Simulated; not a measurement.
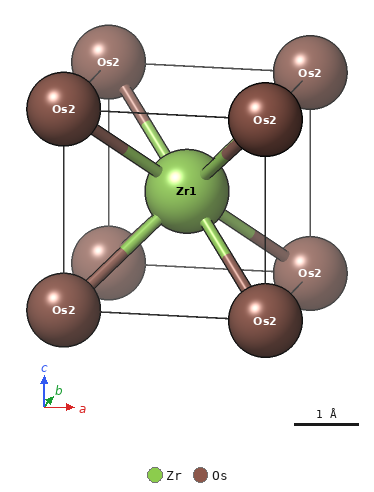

The structure as given in the input (ball-and-stick view of the cell of the calculation, seen slightly off an axis; atoms are numbered from 1 in the order of the input).

# Two runs on ZrOs

System: ZrOs (Pm-3m, 2 atoms in the cell).
Method of the first run: DFT r2SCAN, scalar-relativistic, plane waves, PAW, no spin polarisation.

The structure derives from an entry of the Crystallography Open Database. Text and figures count atoms from 1; the logs count them from 0 in places.

Input file, the first run:
```yaml
crystal:
  lattice:
    - [3.2729289375, 0.0, 0.0]
    - [0.0, 3.2729289375, 0.0]
    - [0.0, 0.0, 3.2729289375]
  atoms:
    - { symbol: Zr, position: [0.5, 0.5, 0.5] }
    - { symbol: Os, position: [0.0, 0.0, 0.0] }
basis:
  ecutwfc: 500
kpoints:
  mp_grid: { grid: [18, 18, 18] }
hamiltonian:
  xc: r2scan
scf:
  occupations: { method: gaussian, width: 0.15 }
output:
  forces: true
  stress: true
  eigenvalues: true
```

Command:
```bash
dft run input.yaml --threads 1 --pin off --max-ram 2560MiB --backend cpu --events-out ev --progress --plain --runs-dir out
```

Hardware: 1 thread of Arm Neoverse V2, 24 GiB of memory available, shared host.

Output, shortened to warnings, some set-up lines, iterations and results (the first run):
```
Basis set: ecut = 500 eV, 895 PW (Γ), exchange–correlation on 96×96×96 points (64 copies of the dense FFT grid, shifted against one another)
Symmetry: 48 space group operations
k-points: 220 of 5832
Initial density: superposition of atomic densities (neutral atoms: chi_scale 0, normalization atom), corrected by the library's trained network
[...]
SCF iter   1: F=—  HF=-15593.908038 eV  |F-HF|=—  |Δ(HF+E_count)|=         —  Δρ=1.98e-2  dr2=2.68e-1  dr2_τ=7.26e-2  ethr=1.77e-3  ⟨swp⟩=4.0  Hψ=15897  notcnv=0
SCF iter   2: F=—  HF=-15593.915052 eV  |F-HF|=—  |Δ(HF+E_count)|=   7.01e-3  Δρ=5.39e-3  dr2=4.82e-3  dr2_τ=1.85e-2  ethr=9.58e-4  ⟨swp⟩=2.0  Hψ=6419  notcnv=0
SCF iter   3: F=—  HF=-15593.918582 eV  |F-HF|=—  |Δ(HF+E_count)|=   3.53e-3  Δρ=2.51e-3  dr2=8.38e-4  dr2_τ=2.54e-4  ethr=1.72e-5  ⟨swp⟩=2.0  Hψ=6819  notcnv=0
SCF iter   4: F=—  HF=-15593.919039 eV  |F-HF|=—  |Δ(HF+E_count)|=   4.58e-4  Δρ=1.15e-3  dr2=2.08e-4  dr2_τ=2.56e-5  ethr=2.99e-6  ⟨swp⟩=1.9  Hψ=6465  notcnv=0
SCF iter   5: F=—  HF=-15593.919090 eV  |F-HF|=—  |Δ(HF+E_count)|=   5.11e-5  Δρ=3.09e-4  dr2=2.29e-5  dr2_τ=2.28e-6  ethr=7.43e-7  ⟨swp⟩=2.6  Hψ=6825  notcnv=0
SCF iter   6: F=—  HF=-15593.919080 eV  |F-HF|=—  |Δ(HF+E_count)|=   1.09e-5  Δρ=4.24e-5  dr2=4.43e-7  dr2_τ=6.98e-8  ethr=8.17e-8  ⟨swp⟩=2.9  Hψ=6827  notcnv=0
SCF iter   7: F=-15593.919080 eV  HF=-15593.919080 eV  |F-HF|=8.00e-9  |Δ(HF+E_count)|=   4.13e-8  Δρ=4.59e-6  dr2=1.08e-8  dr2_τ=5.91e-10  ethr=3.57e-10  ⟨swp⟩=5.2  Hψ=17560 …
SCF 1 converged in 7 iterations: F = -15593.919080 eV  dr2 = 1.08e-8
SCF converged after 7 iterations
Free energy (F): -15593.919080 eV
Harris-Foulkes:  -15593.919080 eV  (|F-HF|=8.00e-9)
Internal energy: -15593.914765 eV  (E = F + TS)
E sigma→0 (E₀):  -15593.916922 eV
Entropy (-TS):   -0.004314 eV (-2.157 meV/atom)
Fermi energy:    19.599481 eV
--- Per-component energies (eV) ---
  E_band       = -213.675370
  E_kinetic    = 898.263185
  E_local      = -1554.309611  (includes V_loc(G=0)·N_el)
  E_nonlocal   = 76.734335
  E_hartree    = 579.294722
  E_xc         = -409.668964
  E_vxc        = -526.618790  (∫ρ·V_xc dr)
  E_paw        = -12009.654980  (= ΣΔE_a)
  E_vpaw       = -297.224484  (= ΣTr[D̂ρ^β])
  E_aug_tail   = -0.000142  (compensation charges beyond the density's cutoff)
  E_vtau       = 30.892453  (kinetic-family band-sum trace: ∫τ·v_τ [+ j·A + Jᵃ·Aᵃ] dr)
  E_ewald      = -3174.023557
  E_core_change = -0.549754  (= ΣΔE_core)
  E_smearing   = -0.004314  (= −TS)
  E_closure    = 0.000000  (closes the sum)
  Σ components = -15593.919080   (vs F -15593.919080, Δ=0.00e0)
--- Forces (eV/Å), atoms counted from 1 ---
  atom   1  Zr     0.00000000     0.00000000     0.00000000
  atom   2  Os    -0.00000000    -0.00000000     0.00000000
  max |Σ_I F_I| component: 3.29e-30 eV/Å
--- Stress (GPa, compression-positive) ---
        0.007075       0.000000       0.000000
        0.000000       0.007075       0.000000
        0.000000       0.000000       0.007075
  P = ⅓ Tr σ = 0.0071 GPa (0.071 kbar)
```

For the second run the input was changed thus:
```diff
-  mp_grid: { grid: [18, 18, 18] }
+  mp_grid: { grid: [20, 20, 20] }
+  write_density: true
+  write_potential: true
+  elf: true
+  volumetric_format: npy
```

Predict how the results change.

The free energy of the second run is 0.06 meV per atom higher, which measures how much it depends on this numerical setting. The number of SCF iterations is the same. The irreducible k-points go from 220 to 286. On the same kind of shared host the second run took about 1.6 times as long.

Output, shortened to warnings, some set-up lines, iterations and results (the second run):
```
Basis set: ecut = 500 eV, 895 PW (Γ), exchange–correlation on 96×96×96 points (64 copies of the dense FFT grid, shifted against one another)
Symmetry: 48 space group operations
k-points: 286 of 8000
Initial density: superposition of atomic densities (neutral atoms: chi_scale 0, normalization atom), corrected by the library's trained network
[...]
SCF iter   1: F=—  HF=-15593.907577 eV  |F-HF|=—  |Δ(HF+E_count)|=         —  Δρ=1.98e-2  dr2=2.68e-1  dr2_τ=7.26e-2  ethr=1.77e-3  ⟨swp⟩=4.0  Hψ=20693  notcnv=0
SCF iter   2: F=—  HF=-15593.914938 eV  |F-HF|=—  |Δ(HF+E_count)|=   7.36e-3  Δρ=5.41e-3  dr2=4.82e-3  dr2_τ=1.85e-2  ethr=9.56e-4  ⟨swp⟩=2.0  Hψ=8339  notcnv=0
SCF iter   3: F=—  HF=-15593.918464 eV  |F-HF|=—  |Δ(HF+E_count)|=   3.53e-3  Δρ=2.52e-3  dr2=8.47e-4  dr2_τ=2.54e-4  ethr=1.72e-5  ⟨swp⟩=2.0  Hψ=8868  notcnv=0
SCF iter   4: F=—  HF=-15593.918923 eV  |F-HF|=—  |Δ(HF+E_count)|=   4.59e-4  Δρ=1.15e-3  dr2=2.09e-4  dr2_τ=2.56e-5  ethr=3.03e-6  ⟨swp⟩=1.9  Hψ=8410  notcnv=0
SCF iter   5: F=—  HF=-15593.918974 eV  |F-HF|=—  |Δ(HF+E_count)|=   5.09e-5  Δρ=3.09e-4  dr2=2.31e-5  dr2_τ=2.31e-6  ethr=7.46e-7  ⟨swp⟩=2.6  Hψ=8885  notcnv=0
SCF iter   6: F=—  HF=-15593.918960 eV  |F-HF|=—  |Δ(HF+E_count)|=   1.42e-5  Δρ=4.29e-5  dr2=4.49e-7  dr2_τ=7.03e-8  ethr=8.25e-8  ⟨swp⟩=2.8  Hψ=8647  notcnv=0
SCF iter   7: F=-15593.918960 eV  HF=-15593.918960 eV  |F-HF|=9.53e-9  |Δ(HF+E_count)|=   4.20e-8  Δρ=4.91e-6  dr2=1.27e-8  dr2_τ=6.93e-10  ethr=3.57e-10  ⟨swp⟩=9.1  Hψ=36004 …
SCF 1 converged in 7 iterations: F = -15593.918960 eV  dr2 = 1.27e-8
SCF converged after 7 iterations
Free energy (F): -15593.918960 eV
Harris-Foulkes:  -15593.918960 eV  (|F-HF|=9.53e-9)
Internal energy: -15593.914323 eV  (E = F + TS)
E sigma→0 (E₀):  -15593.916641 eV
Entropy (-TS):   -0.004637 eV (-2.319 meV/atom)
Fermi energy:    19.619309 eV
--- Per-component energies (eV) ---
  E_band       = -213.682445
  E_kinetic    = 898.260321
  E_local      = -1554.300805  (includes V_loc(G=0)·N_el)
  E_nonlocal   = 76.735715
  E_hartree    = 579.286602
  E_xc         = -409.667677
  E_vxc        = -526.616522  (∫ρ·V_xc dr)
  E_paw        = -12009.655026  (= ΣΔE_a)
  E_vpaw       = -297.224401  (= ΣTr[D̂ρ^β])
  E_aug_tail   = -0.000142  (compensation charges beyond the density's cutoff)
  E_vtau       = 30.892081  (kinetic-family band-sum trace: ∫τ·v_τ [+ j·A + Jᵃ·Aᵃ] dr)
  E_ewald      = -3174.023557
  E_core_change = -0.549754  (= ΣΔE_core)
  E_smearing   = -0.004637  (= −TS)
  E_closure    = -0.000000  (closes the sum)
  Σ components = -15593.918960   (vs F -15593.918960, Δ=0.00e0)
--- Forces (eV/Å), atoms counted from 1 ---
  atom   1  Zr     0.00000000    -0.00000000     0.00000000
  atom   2  Os    -0.00000000     0.00000000    -0.00000000
  max |Σ_I F_I| component: 1.54e-29 eV/Å
--- Stress (GPa, compression-positive) ---
       -0.005878       0.000000       0.000000
        0.000000      -0.005878       0.000000
        0.000000       0.000000      -0.005878
  P = ⅓ Tr σ = -0.0059 GPa (-0.059 kbar)
```

The two runs side by side:

```tsv
quantity	the first run	the second run
outcome	converged	converged
free energy per atom (eV)	−7796.9595	−7796.9595
energy per atom, smearing taken to zero (eV)	−7796.9585	−7796.9583
gap on the mesh (eV)	0.00	0.00
pressure (GPa)	0.01	−0.01
largest force (eV/Å)	0.000	0.000
SCF iterations	7	7
irreducible k-points	220	286
plane waves at Γ	895	895
wall time (shared host)	14 s	23 s
```

For both runs: Spin–orbit coupling is left out, which matters for Os.
